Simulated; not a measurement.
System: BeIn$_{15}$O$_{24}$ (cell with a defect).

```xyz
40
Lattice="-5.5752 -3.2189 4.9190 5.5752 -3.2189 4.9190 0.0000 6.4377 4.9190" Properties=species:S:1:pos:R:3 pbc="T T T"
Be    0.0000    0.0000    8.6373
In    0.0075    3.2450    4.5745
In    2.8065   -1.6290    4.5745
In   -2.8140   -1.6160    4.5745
In    0.0000    0.0000   12.5983
In   -0.0267    3.1825    7.7430
In    2.7695   -1.5681    7.7430
In   -2.7428   -1.6144    7.7430
In    0.0000    0.0000    5.2023
In    0.0014   -3.0999   10.2066
In   -2.6853    1.5487   10.2066
In    2.6839    1.5512   10.2066
In    0.0000    0.0000    2.0486
In    0.0217   -3.1458    7.0751
In   -2.7352    1.5541    7.0751
In    2.7135    1.5917    7.0751
O    -1.9435   -0.2027    6.1218
O     3.6029   -0.1342    6.1555
O     0.8514    4.6328    6.1535
O     0.8966    1.5067   11.2964
O     0.7962    1.7844    6.1218
O     0.8566   -1.5298   11.2964
O    -1.9177   -3.0531    6.1555
O     3.5864   -3.0537    6.1535
O     1.1473   -1.5817    6.1218
O    -4.4378   -1.5791    6.1535
O    -1.7531    0.0231   11.2964
O    -1.6852    3.1874    6.1555
O     1.6357    0.1387    8.5676
O    -3.5666    0.1388    8.6702
O    -0.8109   -4.5752    8.6577
O    -0.8455   -1.4495    3.6632
O    -0.9380    1.3472    8.5676
O     4.3677    1.5853    8.6577
O     1.6780   -0.0075    3.6632
O     1.6631   -3.1582    8.6702
O    -0.6977   -1.4859    8.5676
O    -0.8325    1.4570    3.6632
O     1.9035    3.0194    8.6702
O    -3.5568    2.9899    8.6577
```

Spin-polarised.

The calculation used an electronic-structure code, DFT PBE, scalar-relativistic, plane waves, PAW.

Predict the valence pseudo-density and electron localisation function between the atoms.

Be–O (1.64 Å): ρ at the midpoint is about 0.94 e/Å³; the ELF peaks at about 0.90 in the valence shell of O, 0.7 Å from its nucleus, and is about 0.85 at the midpoint.

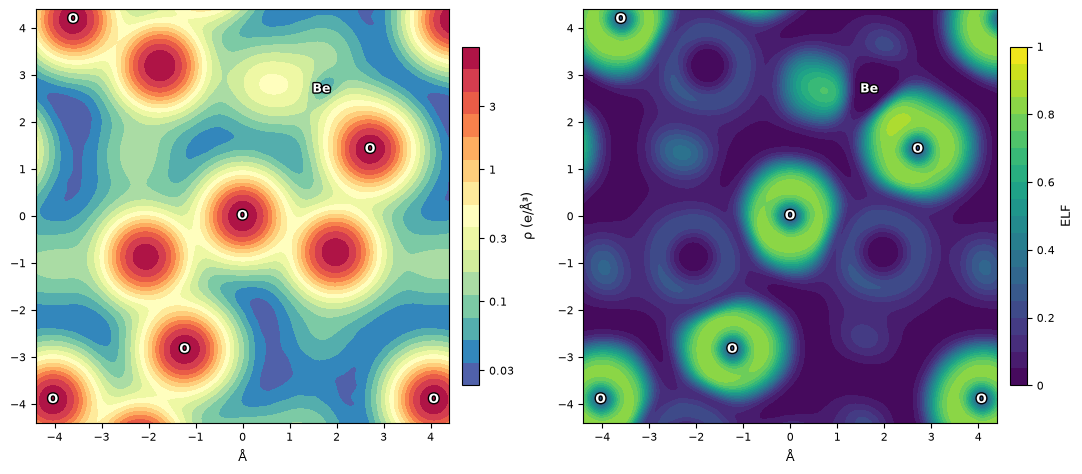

Computed valence pseudo-density and electron localisation function on the (010) plane of the calculation cell, in this order. Atoms just off the plane (In, 0.3 Å away) can leave unmarked features too.

Core electrons are frozen (PAW), and the valence fields are smoothed inside the atomic spheres.

The PBE relaxation behind this (40 atoms in its input) took 3.2 min on 8 threads of Arm Neoverse V2, with a peak memory of 2.4 GiB. The command was `dft run input.yaml --threads 8 --pin off --max-ram 16384MiB --backend cpu --events-out ev --progress --plain --runs-dir out`. The host was shared, so the time is rough. The program was a development build.
